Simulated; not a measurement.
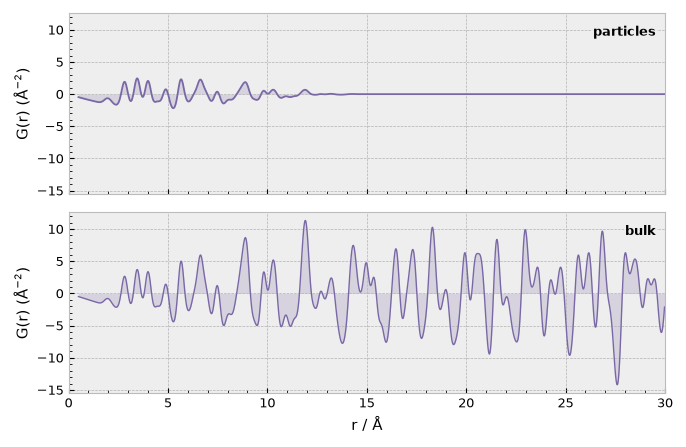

Simulated X-ray pair distribution function, G(r) = R(r)/r − 4πρ₀r, summed over the atomic distances of the structure with each pair weighted by the product of the atomic numbers (X-ray weights at Q = 0); every distance is a Gaussian of σ = 0.15 Å, for spherical particles of BaTiO3 with the bulk structure: the bulk G(r) is multiplied by the envelope of a sphere of diameter D, 1 − 3r/2D + r³/2D³, with no surface relaxation. The number density is 0.0778 atoms per Å³. Basis of the simulation: the input geometry of an electronic-structure calculation (not necessarily at equilibrium).

Question: How large are the particles?

Answer: About 15 Å (1.5 nm): the signal is half of the bulk amplitude at r ≈ 5.2 Å and vanishes at r = D, fading from view somewhat earlier.

Question: Roughly how many atoms does one particle hold?

Answer: About 140 (number density 0.0778 Å⁻³ times πD³/6).

Timing: the calculation behind this (5 atoms in its input) took 27 s of wall time on 2 threads (processor not recorded). The program was a development build.
